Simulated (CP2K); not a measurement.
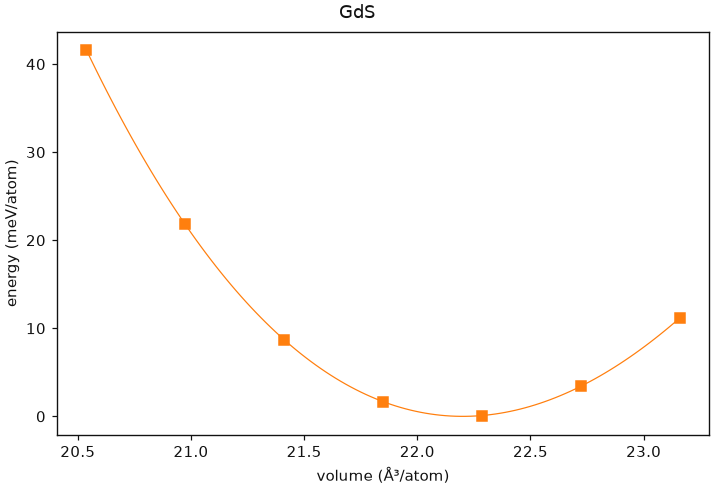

The picture above shows the energy against volume for GdS, space group Fm-3m (No. 225).

Structure:
```yaml
crystal:
  lattice:
    - [3.95357, 0.00000, 0.00000]
    - [1.97679, 3.42389, 0.00000]
    - [1.97679, 1.14130, 3.22808]
  atoms:
    - { symbol: Gd, position: [0.00000, 0.00000, 0.00000] }
    - { symbol: S, position: [0.50000, 0.50000, 0.50000] }
```

Method: DFT in Gaussian orbitals with a plane-wave density, collinear spins; energies at scaled volumes of the given cell, shape and fractions fixed, counted from the fit's minimum, third-order Birch-Murnaghan fit (CP2K 2026.2). Level: PBE, collinear spin.

k mesh 8×8×8; occupations Fermi–Dirac; smearing width 0.05 eV; potentials GTH PBE with UZH DZVP basis; density cutoff 6123 eV; program settings ngrids 5, basis sets Gd DZVP-MOLOPT-SR-GTH-q18, basis sets S DZVP-MOLOPT-PBE-GTH-q6, cutoff ry 450 Ry, rel cutoff ry 60 Ry.

From this curve and the settings, what does the calculation give for the pressure at the same points?

The pressure falls from 8.59 GPa at volume 20.54 Å³/atom to −3.59 GPa at 23.16 Å³/atom, and changes sign near 22.20 Å³/atom.

```tsv
volume (Å³/atom)	pressure (GPa)
20.54	8.59
20.97	5.99
21.41	3.65
21.85	1.54
22.29	-0.35
22.72	-2.06
23.16	-3.59
```

Time and hardware: the PBE equation of state behind this (2 atoms in its input) took 35 min (wall time) on 4 threads of Arm Neoverse V1. The host was shared with other jobs, which can slow a run.
